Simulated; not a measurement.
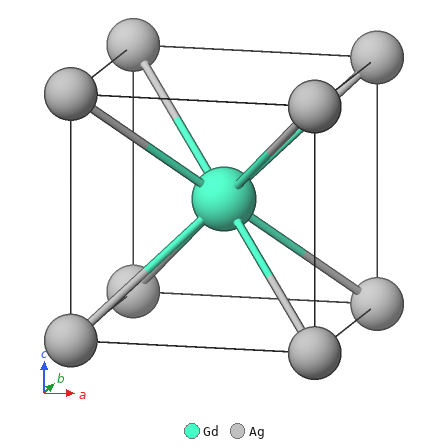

System: GdAg, space group Pm-3m (No. 221). The picture shows the conventional cell.

The given structure:
```cif
data_structure
_symmetry_space_group_name_H-M 'P 1'
_symmetry_Int_Tables_number 1
_cell_length_a 3.6600
_cell_length_b 3.6600
_cell_length_c 3.6600
_cell_angle_alpha 90.000
_cell_angle_beta 90.000
_cell_angle_gamma 90.000
_cell_volume 49.03
loop_
_atom_site_label
_atom_site_type_symbol
_atom_site_fract_x
_atom_site_fract_y
_atom_site_fract_z
_atom_site_occupancy
Gd1 Gd 0.50000 0.50000 0.50000 1
Ag1 Ag 0.00000 0.00000 0.00000 1
```

One of the inputs:
```
crystal:
  lattice:
    - [3.66, 0.0, 0.0]
    - [0.0, 3.66, 0.0]
    - [0.0, 0.0, 3.66]
  atoms:
    - { symbol: Gd, position: [0.5, 0.5, 0.5], spin: 7.0 }
    - { symbol: Ag, position: [0.0, 0.0, 0.0] }
magnetization:
  spin_polarized: true
kpoints:
  mp_grid: { grid: [10, 10, 10] }
  band_path:
    path:
      - [0.0, 0.0, 0.0]
      - [0.0, 0.5, 0.0]
      - [0.5, 0.5, 0.0]
      - [0.0, 0.0, 0.0]
      - [0.5, 0.5, 0.5]
      - [0.0, 0.5, 0.0]
      - [0.5, 0.5, 0.5]
      - [0.5, 0.5, 0.0]
    npoints: 8
scf:
  occupations: { method: fermi_dirac, width: 0.03 }
hamiltonian:
  xc: pbe
  pseudopotentials: { kind: all_electron, lapw: { basis_error: 0.0005 } }
output:
  forces: true
  stress: true
  eigenvalues: true
  populations: true
  dos: { projected: true, de: 0.2, e_range: [-14, 8] }
```

How it was computed, with an electronic-structure code: periodic Kohn-Sham DFT of a crystal at fixed atoms, scaled to the stated factor times the given cell; pressure positive in compression, energy less spherical unpolarised free atoms. Level: PBE, collinear spin. The state reached is ferromagnetic.

- method: all-electron LAPW
- relativity: scalar
- k mesh: 10×10×10
- occupations: Fermi–Dirac
- smearing width: 0.03 eV
- basis error target: 0.5 (meV/atom)
- nucleus: Gaussian

V(given) is 24.51 Å³/atom.

Describe the result: the energy less free atoms, pressure and cell moment against V/V(given). The V/V(given) takes the values 0.941, 0.980, 1.000, 1.020, 1.060.

A third-order Birch–Murnaghan fit gives V0 = 25.07 Å³/atom, B0 = 58.9 GPa and B′ = 3.6. The energy less free atoms is −8.6896 eV/atom at V/V(given) 0.941 and −8.7175 eV/atom at 1.060; the lowest computed point is at V/V(given) 1.020 (−8.7233 eV/atom), and no other minimum shows. The pressure falls from 5.781 GPa at V/V(given) 0.941 to −1.943 GPa at 1.060, and changes sign near 1.023. The cell moment falls from 7.226 μB at V/V(given) 0.941 to 7.097 μB at 1.060.

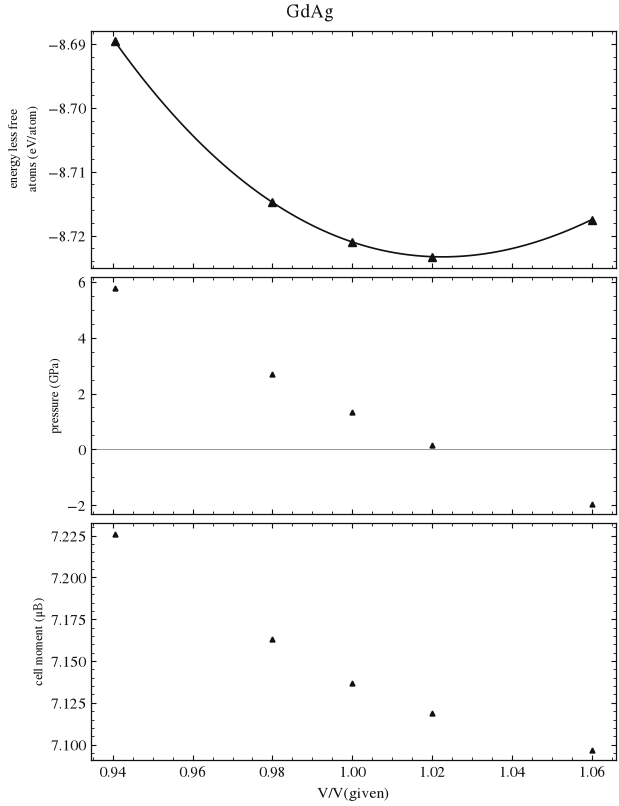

Caveats: no spin-orbit coupling on heavy atoms; open f shell, the state may not be the lowest.

Time and hardware: 5 timed runs behind this (inputs of 2 atoms) needed 1.7 to 2 min of wall time each (median 1.8 min), on one thread (processor not recorded). The program was a development build.
